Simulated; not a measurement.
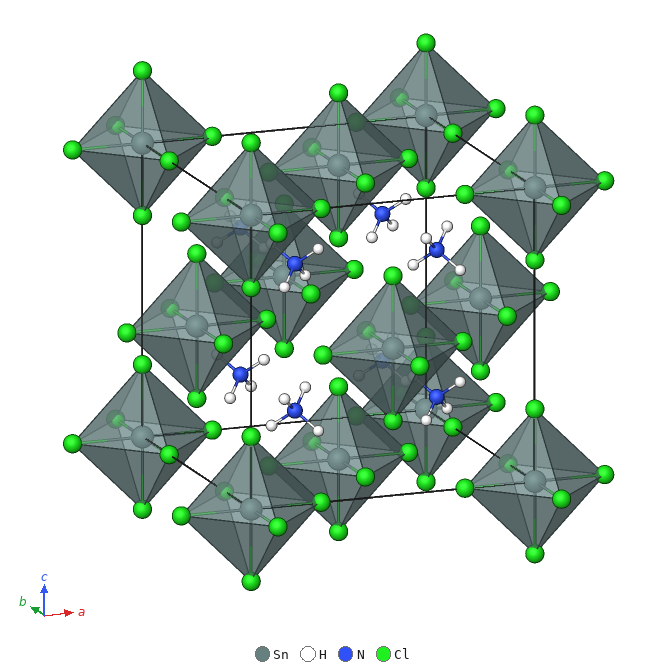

Crystal structure, polyhedral style, seen slightly off an axis. The wireframe shows the conventional unit cell. Some atoms of the next cells are drawn as well.

The composition is SnH8N2Cl6.

What lies around N?

Each N has four H in a tetrahedral arrangement.

How many neighbours does Cl have, and of what kind?

One Sn.

Is the bonded network molecular, chain-like, layered or three-dimensional?

The bonds build separate SnCl6 and H4N groups.

Name the polyhedra and say how they connect.

The polyhedra are SnCl6 octahedra; they share no atoms with one another.

Provenance: a structure listed in the Materials Project. It is drawn as it came out of a relaxation with DFT, r2SCAN+rVV10, plane waves, PAW.

The r2SCAN+rVV10 relaxation behind this (17 atoms in its input) took 11 s on one NVIDIA H100 GPU, with 4 threads of AMD EPYC 7R13 (Zen 3). The host was shared with other jobs. The program was a development build.
